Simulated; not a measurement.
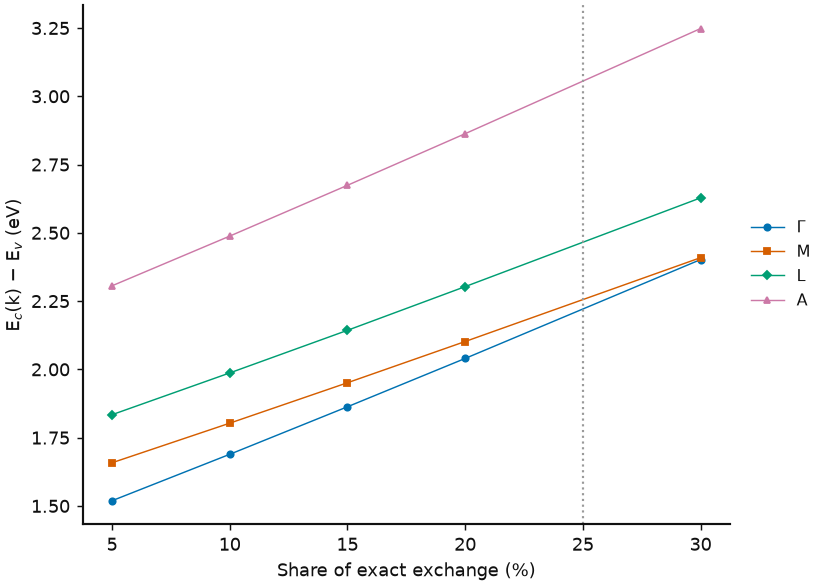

Lowest conduction level at each named k point, counted from the valence-band top at Γ. One run is left out (dotted line).

System: wurtzite GaP, space group P6_3mc, 4 atoms in the cell; a = 3.842 Å, c = 6.333 Å (hexagonal axes). The share of short-range exact exchange is varied in a hybrid of HSE form (ω = 0.2 Å⁻¹). Level of theory: built-in PAW, no spin polarisation, no spin-orbit coupling, 4×4×2 k mesh, 420 eV cutoff, Fermi-Dirac smearing of 0.05 eV.

```csv
exact exchange,Γ (eV),M (eV),L (eV),A (eV)
5 %,1.52,1.66,1.83,2.31
10 %,1.69,1.80,1.99,2.49
15 %,1.86,1.95,2.14,2.67
20 %,2.04,2.10,2.30,2.86
30 %,2.40,2.41,2.63,3.25
```

**Estimate the values at 25 %.**

Fits through the other points give 2.22 eV at Γ, 2.26 eV at M, 2.47 eV at L and 3.06 eV at A (straight lines). The run itself gives 2.22, 2.25, 2.46 and 3.05 eV, within 0.01 eV of the estimates.

The k mesh is coarse, so the values aren't converged, least of all with exact exchange. The PAW data sets were made with another functional. The usual form of GaP is zincblende.

Timing: 6 timed runs behind this (inputs of 4 atoms) took 23 to 26 s of wall time each (median 26 s), on 2 threads of Arm Neoverse N1. Launch command: `dft run input.yaml --threads 2 --pin off --max-ram 5632MiB --backend cpu --events-out ev --progress --plain --runs-dir out`. The hosts were shared, so the times are rough. The program was a development build.
